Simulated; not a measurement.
## MoIr: band-structure calculation (part 1 of 2)

MoIr (slab, 12 atoms in the cell), computed with DFT PBE, scalar-relativistic, plane waves, PAW, no spin polarisation.

The structure derives from an entry of the Crystallography Open Database. It belongs to a series of runs on one base structure; here: bands of the relaxed slab.

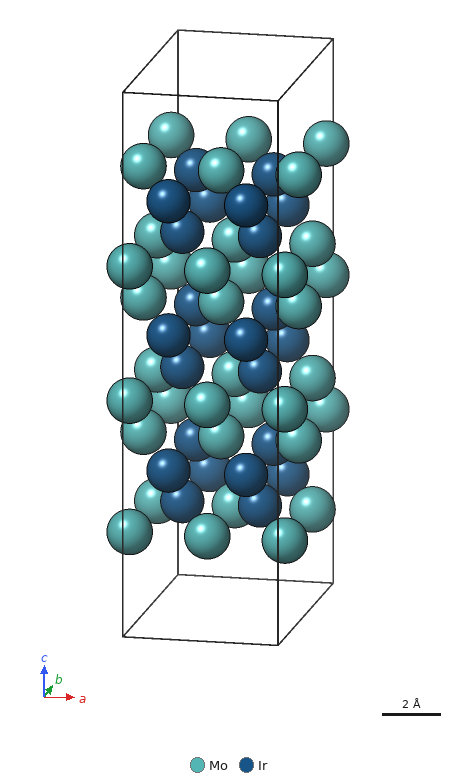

The input geometry (spheres-only view of the 2 × 2 repeat of the cell, with the vacuum cut short, seen slightly off an axis).

Results in brief

- outcome: converged
- electrons treated: 186
- free energy: −101347.6634 eV
- work function, top face: 4.12 eV
- work function, bottom face: 4.12 eV
- Fermi energy: 9.970 eV
- gap on the k-point mesh: none (metallic)
- work function (upper face): 4.12 eV
- largest force (length of the vector): 0.002 eV/Å
- hardware: 4 threads of Arm Neoverse N1, 54 GiB of memory available, shared host
- wall time: 4.9 min (CPU time 19 min)
- peak memory: 2.4 GiB

Warnings of the run: the exchange-correlation potential is rough where the density is thin. Spin–orbit coupling is left out, which matters for Ir.

Input
```yaml
crystal:
  lattice:
    - [2.7733909824, 0.0, 0.0]
    - [0.0, 4.455759732, 0.0]
    - [0.0, 0.0, 27.8772122256]
  atoms:
    - { symbol: Mo, position: [0.0, 0.25, 0.2736120651] }
    - { symbol: Ir, position: [0.5, 0.75, 0.2960751324] }
    - { symbol: Ir, position: [0.5, 0.25, 0.3556815821] }
    - { symbol: Mo, position: [0.0, 0.75, 0.3829855848] }
    - { symbol: Mo, position: [0.0, 0.25, 0.4433748469] }
    - { symbol: Ir, position: [0.5, 0.75, 0.4694886932] }
    - { symbol: Ir, position: [0.5, 0.25, 0.5305113067] }
    - { symbol: Mo, position: [0.0, 0.75, 0.5566251538] }
    - { symbol: Mo, position: [0.0, 0.25, 0.6170144153] }
    - { symbol: Ir, position: [0.5, 0.75, 0.6443184182] }
    - { symbol: Ir, position: [0.5, 0.25, 0.7039248657] }
    - { symbol: Mo, position: [0.0, 0.75, 0.7263879358] }
basis:
  ecutwfc: 420
kpoints:
  mp_grid: { grid: [12, 8, 1] }
  band_path:
    path: [[0.5, 0, 0], [0, 0, 0], [0, 0.5, 0], [0.5, 0.5, 0], [0, 0, 0]]
    npoints: 12
hamiltonian:
  xc: pbe
scf:
  occupations: { method: gaussian, width: 0.1 }
  n_extra_bands: 30
output:
  forces: true
  stress: true
  eigenvalues: true
  populations: true
  fatbands: true
  write_density: true
  write_potential: true
  elf: true
  volumetric_format: npy
efield:
  axis: 3
  dipole_correction: true
  ramp_width: 0.04
```

Launched with:
```bash
dft run input.yaml --threads 4 --pin off --max-ram 7168MiB --backend cpu --events-out ev --progress --plain --runs-dir out
```

Output
```
scf.n_extra_bands = 30 over 93 filled bands (N_el = 186.0): the run solves 123 bands
Engine: dft, aarch64-unknown-linux-gnu
Pseudopotentials: kind: paw
Pseudopotential: Mo, paw, valence charge 14, recommended cutoff 420 eV (normal), Mo.paw
Pseudopotential: Ir, paw, valence charge 17, recommended cutoff 420 eV (normal), Ir.paw
Functional definition: PBE
  parameter kappa = 0.804
  parameter beta = 0.06672455060314922
  exchange = pbe_x(kappa = kappa, mu = beta*pi^2/3)
  correlation = pbe_c(beta = beta)
Crystal: 12 atoms, lattice volume = 344.494 Å³
Basis set: ecut = 420 eV, 6775 PW (Γ), exchange–correlation on 40×60×384 points (8 copies of the dense FFT grid, shifted against one another)
Bands: 123, of which v1, the nominal top of the filled ones, is band 93 counted from 1 (92 counted from 0)
Symmetry: 4 space group operations
k-points: 35 of 96
Non-local potential: Mo, projectors of the file, l = 0: 3, l = 1: 2, l = 2: 2, l = 3: 1
Non-local potential: Ir, projectors of the file, l = 0: 3, l = 1: 2, l = 2: 2, l = 3: 1
PAW form: soft (Blöchl's): semilocal exchange-correlation on the pseudo side does not see the compensation charge
PAW one-centre angular grid: Mo, 590 points (default); XC on 64 Gauss nodes
PAW one-centre angular grid: Ir, 590 points (default); XC on 64 Gauss nodes
Initial density: superposition of atomic densities (neutral atoms: chi_scale 0, normalization atom), corrected by the library's trained network
Initial wavefunctions: pseudopotential atomic-orbital guess
Functional: x = pbe(κ = 0.804, μ = 0.2195149727645171), c = pbe(β = 0.06672455060314922)
SCF iter   1: F=—  HF=-101347.689285 eV  |F-HF|=—  |Δ(HF+E_count)|=         —  Δρ=8.36e-3  dr2=7.08e-1  ethr=1.77e-3  p=0.000 e·Å  D=2.30e-9 V/Å  ΔV_dip=-0.00 eV  dr2_dipole=7.38e-6  V_vac-E_F(+/−)=4.24/4.24 eV  ⟨swp⟩=7.3  Hψ=17601  notcnv=0  defer=131
efield: sawtooth ramp at fractional position 0.9800 (placed from the atoms, in the widest stretch of the axis that holds none; the zero of the levels goes with the place), width 0.0400; the density the first Hamiltonian is built on has a dipole p = 0.000 e·Å; the dipole correction subtracts the counter field D = 2.30e-9 V/Å, which shifts the + side's vacuum level by -0.00 eV against the − side's; the planar-averaged density in the ramp window peaks in size at 2.7e-5 e/Å³
preconditioner: auto → LDOS  [metal: Δε(μ)=0.003 eV  Ē_g=6.218 eV  σ=0.100 eV  W_gap=0.02  n_scr=72 (ndim 8)  ℏωp=19.0 eV  f_vac=0.435  D(μ)=9.41/eV (n_scr^D=48)  β→1.0]
SCF iter   2: F=—  HF=-101347.680547 eV  |F-HF|=—  |Δ(HF+E_count)|=   8.74e-3  Δρ=4.60e-3  dr2=1.76e-1  ethr=3.81e-4  p=-0.000 e·Å  D=-1.03e-5 V/Å  ΔV_dip=0.00 eV  dr2_dipole=5.90e-6  V_vac-E_F(+/−)=4.18/4.18 eV  ⟨swp⟩=1.9  Hψ=5593  notcnv=0  defer=492
SCF iter   3: F=—  HF=-101347.666002 eV  |F-HF|=—  |Δ(HF+E_count)|=   1.45e-2  Δρ=1.92e-3  dr2=2.69e-2  ethr=9.46e-5  p=-0.000 e·Å  D=-3.53e-6 V/Å  ΔV_dip=0.00 eV  dr2_dipole=7.35e-7  V_vac-E_F(+/−)=4.17/4.17 eV  ⟨swp⟩=2.3  Hψ=5148  notcnv=0  defer=492
SCF iter   4: F=—  HF=-101347.663452 eV  |F-HF|=—  |Δ(HF+E_count)|=   2.55e-3  Δρ=3.24e-4  dr2=7.35e-4  ethr=1.44e-5  p=-0.000 e·Å  D=-2.00e-6 V/Å  ΔV_dip=0.00 eV  dr2_dipole=1.05e-7  V_vac-E_F(+/−)=4.15/4.15 eV  ⟨swp⟩=2.9  Hψ=5643  notcnv=0  defer=492
SCF iter   5: F=—  HF=-101347.663399 eV  |F-HF|=—  |Δ(HF+E_count)|=   5.36e-5  Δρ=1.26e-4  dr2=1.59e-4  ethr=3.95e-7  p=-0.000 e·Å  D=-8.64e-7 V/Å  ΔV_dip=0.00 eV  dr2_dipole=3.52e-9  V_vac-E_F(+/−)=4.14/4.14 eV  ⟨swp⟩=2.9  Hψ=6280  notcnv=0  defer=492
SCF iter   6: F=—  HF=-101347.663394 eV  |F-HF|=—  |Δ(HF+E_count)|=   4.84e-6  Δρ=5.27e-5  dr2=3.03e-5  ethr=8.53e-8  p=-0.000 e·Å  D=-2.66e-7 V/Å  ΔV_dip=0.00 eV  dr2_dipole=4.57e-11  V_vac-E_F(+/−)=4.13/4.13 eV  ⟨swp⟩=2.1  Hψ=5112  notcnv=0  defer=492
SCF iter   7: F=—  HF=-101347.663352 eV  |F-HF|=—  |Δ(HF+E_count)|=   4.15e-5  Δρ=2.03e-5  dr2=3.54e-6  ethr=1.63e-8  p=0.000 e·Å  D=1.49e-9 V/Å  ΔV_dip=-0.00 eV  dr2_dipole=6.50e-10  V_vac-E_F(+/−)=4.12/4.12 eV  ⟨swp⟩=2.0  Hψ=5794  notcnv=0  defer=250
SCF iter   8: F=—  HF=-101347.663353 eV  |F-HF|=—  |Δ(HF+E_count)|=   4.23e-7  Δρ=6.95e-6  dr2=4.62e-7  ethr=1.90e-9  p=-0.000 e·Å  D=-2.62e-8 V/Å  ΔV_dip=0.00 eV  dr2_dipole=2.15e-12  V_vac-E_F(+/−)=4.12/4.12 eV  ⟨swp⟩=2.3  Hψ=5391  notcnv=0  defer=250
SCF iter   9: F=-101347.663353 eV  HF=-101347.663353 eV  |F-HF|=1.65e-8  |Δ(HF+E_count)|=   5.19e-8  Δρ=2.85e-6  dr2=7.43e-8  ethr=5.38e-11  p=-0.000 e·Å  D=-1.23e-8 V/Å  ΔV_dip=0.00 eV  dr2_dipole=6.21e-13  V_vac-E_F(+/−)=4.12/4.12 eV  ⟨swp⟩=20.7  Hψ=38107  notcnv=0
SCF 1 converged in 9 iterations: F = -101347.663353 eV  dr2 = 7.43e-8
  greatest PAW one-centre occupation: 1.000 electrons in one spin orbital (limit 2), on the Ir atom at site 2 (counted from 0), in its partial waves of l = 0
NSCF: frozen V_eff on 49 k-points
efield: sawtooth ramp at fractional position 0.9800 (kept from the solve that this one continues, or follows in the run), width 0.0400; the density the first Hamiltonian is built on has a dipole p = -0.000 e·Å; the dipole correction subtracts the counter field D = -1.23e-8 V/Å, which shifts the + side's vacuum level by +0.00 eV against the − side's; the planar-averaged density in the ramp window peaks in size at 2.3e-6 e/Å³
WARN: The output density's exchange-correlation potential varies sharply where the density is thin. Do not read a vacuum level from v_tot or v_xc, or from such a field of the output density. On a cell that repeats whose density bears no net charge and no dipole along the vacuum's axis use v_es (v_loc + v_h of the components); under efield.dipole_correction with no amplitude use v_es + v_field, which holds any external_charges[].barrier, or the levels of the report's work_function block, which leave it out; under a non-zero efield.amplitude the vacuum is tilted and has no level; on a cell that repeats and bears such a dipole with no correction it is tilted too, and efield.dipole_correction with no amplitude gives each side of its ramp a level where efield: is served; in a cell that repeats whose density bears a net charge (total_charge, or a fill off its count) it is curved and has none; of a slab under crystal.periodic whose density bears no net charge use v_es, which has a level on each side, short of where the two are joined; of another it falls or rises all the way out and has none; of a slab beside external_charges read slab_vacuum_level instead, which it has where they leave it neutral. The grid or the basis barely resolves most such structure, and the values can differ between equally converged runs; as a rule a tighter scf.convergence.dr2_threshold does not remove it. Where the density itself ripples (under the LDA too) a higher basis.ecutwfc lessens it. The files hold the spikes' plane waves up to the density's cutoff. Files: v_tot_of_output_density and the like, and their columns of v_z.tsv (output.write_potential); v_xc_of_output_density and the like, and their columns of v_comp_z.tsv (output.write_potential_components). Measured: with its Gaussian average of σ = 0.25 Å subtracted twice, the exchange-correlation potential is over 0.1 eV at 592 of the grid points where the equally averaged density (valence and model cores) is under 1e-3 e/Å³, and 0.317 eV at the most among them, at an averaged density of 4.4e-8 e/Å³. The input density's (outcome.potential() and, of a run that writes arrays, v_tot and v_xc) is over 0.1 eV, so measured, at 36 points of its own thin density, 0.124 eV at the most. See output.write_potential in the manual, Limitations
SCF converged after 9 iterations
Free energy (F): -101347.663353 eV
Harris-Foulkes:  -101347.663353 eV  (|F-HF|=1.65e-8)
Internal energy: -101347.614904 eV  (E = F + TS)
E sigma→0 (E₀):  -101347.639128 eV
Entropy (-TS):   -0.048449 eV (-4.037 meV/atom)
Fermi energy:    9.970347 eV
Dipole field:    D = 0.000001 V/Å  (p = 0.000002 e·Å, saw-weighted, corrected)
Work function:   Φ+ = 4.1189 eV   Φ− = 4.1189 eV
Levels:          The Fermi level and band energies are counted from a zero that moves with the ramp; work functions are not
--- Per-component energies (eV) ---
  E_band       = -3295.931486
  E_kinetic    = 6370.640703
  E_local      = -289419.733673  (includes V_loc(G=0)·N_el)
  E_nonlocal   = 1292.561059
  E_hartree    = 141941.675922
  E_xc         = -2704.638444
  E_vxc        = -3168.992262  (∫ρ·V_xc dr)
  E_paw        = -74546.877561  (= ΣΔE_a)
  E_vpaw       = -2253.736601  (= ΣTr[D̂ρ^β])
  E_aug_tail   = 0.000603  (compensation charges beyond the density's cutoff)
  E_efield     = 0.000000  (sawtooth field / dipole correction)
  E_vefield    = 0.000000  (∫n·V_field dr)
  E_ewald      = 115718.756488
  E_smearing   = -0.048449  (= −TS)
  E_closure    = 0.000000  (closes the sum)
  Σ components = -101347.663353   (vs F -101347.663353, Δ=0.00e0)
--- Forces (eV/Å), atoms counted from 1 ---
  atom   1  Mo     0.00000000     0.00000000    -0.00005235
  atom   2  Ir    -0.00000000    -0.00000000     0.00098179
  atom   3  Ir     0.00000000    -0.00000000     0.00067506
  atom   4  Mo     0.00000000    -0.00000000    -0.00243533
  atom   5  Mo    -0.00000000     0.00000000     0.00217671
  atom   6  Ir     0.00000000    -0.00000000     0.00200169
  atom   7  Ir     0.00000000     0.00000000    -0.00200217
  atom   8  Mo     0.00000000     0.00000000    -0.00217705
  atom   9  Mo    -0.00000000     0.00000000     0.00243494
  atom  10  Ir    -0.00000000    -0.00000000    -0.00067547
  atom  11  Ir     0.00000000     0.00000000    -0.00098041
  atom  12  Mo     0.00000000     0.00000000     0.00005243
  max |Σ_I F_I| component: 1.68e-7 eV/Å
--- Stress (GPa, compression-positive) ---
       -2.263632      -0.000000      -0.000000
       -0.000000      -1.864919       0.000000
       -0.000000       0.000000      -0.005205
  P = ⅓ Tr σ = -1.3779 GPa (-13.779 kbar)
--- Band table (eV; the first three rows and the last of 35) ---
```
